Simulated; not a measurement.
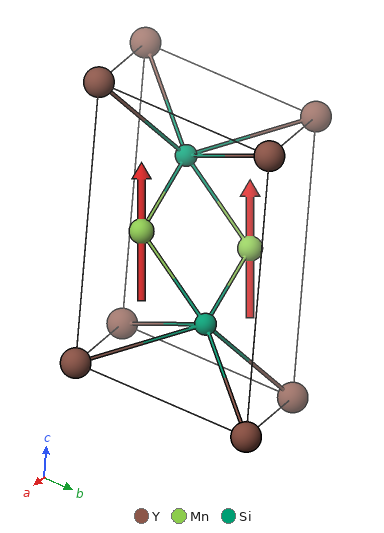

Ball-and-stick representation of a periodic structure, projected slightly off an axis. The lines enclose the cell (the run's own, in a reduced setting); boundary atoms appear with their images. Arrows are the site magnetic moments above 0.25 μB (those induced on non-metal atoms are left out); longer means larger, and red and blue are up and down (without spin-orbit coupling the axis itself is arbitrary).

This is the state reached for YMn2Si2. Results below were computed with an electronic-structure code, DFT PBEsol, scalar-relativistic, plane waves, PAW; the settings were plane waves up to 420 eV, k-points about 0.19 Å⁻¹ apart, Gaussian smearing of 0.1 eV, collinear spins.

Name the magnetic order and give the moments.

Answer. Ferromagnetic (within this cell). Site moments: 2 Mn +1.8 μB. The net spin moment of the whole cell is 3.5 μB.

The cell started as a structure as deposited in the Crystallography Open Database. Earlier steps of the study, as a rule a relaxation of our own, may have changed the cell and positions, so they can lie some per cent off the listed ones. It was run through an electronic-structure code as a DFT input.

At this level of theory the run's own cell isn't at rest (stretched, at -7 GPa), so its distances can differ from those at equilibrium, the more so the softer the solid, and its magnetic state may change on relaxation.

The PBEsol single point behind this (5 atoms in its input) took 82 s (wall time) on one thread of Arm Neoverse V2, with a peak memory of 0.76 GiB. The command was `dft run input.yaml --threads 1 --pin off --max-ram 2560MiB --backend cpu --events-out ev --progress --plain --runs-dir out`. The host was shared, and the program was a development build.
